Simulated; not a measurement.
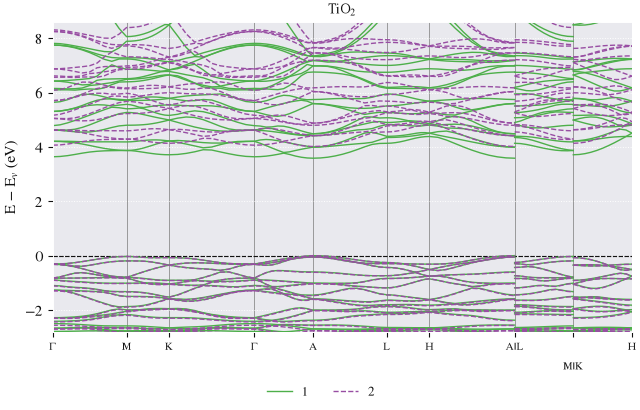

Band structures of TiO2, space group P3_121 (No. 152), 9 atoms in the cell (a = 5.582 Å, c = 6.082 Å (hexagonal axes)), by two methods on the same cell. Each is counted from its own valence-band top.

Which curve is which? The methods: PBE, r2SCAN.

1 is PBE; 2 is r2SCAN. PBE gives a gap of 3.58 eV along the path and r2SCAN gives a gap of 4.01 eV along the path.

Settings. PBE: PseudoDojo stringent (PBE files), no spin polarisation, no spin-orbit coupling, 6×6×5 k mesh, 1252 eV cutoff, Fermi-Dirac smearing of 0.05 eV. r2SCAN: built-in PAW, no spin polarisation, no spin-orbit coupling, 6×6×5 k mesh, 500 eV cutoff, Fermi-Dirac smearing of 0.05 eV.

Bands are joined in order of energy. LDA, GGA and most meta-GGA functionals understate gaps. The usual form of TiO2 is rutile or anatase. r2SCAN: the PAW data sets were made with another functional.

Wall time of the runs with 9 atoms in the input: r2SCAN band structure, 27 s on 4 threads of Arm Neoverse V2; PBE band structure, 2.3 min on 4 threads of Arm Neoverse N1. This isn't a like-for-like benchmark. The hosts were shared with other jobs. The program was a development build.
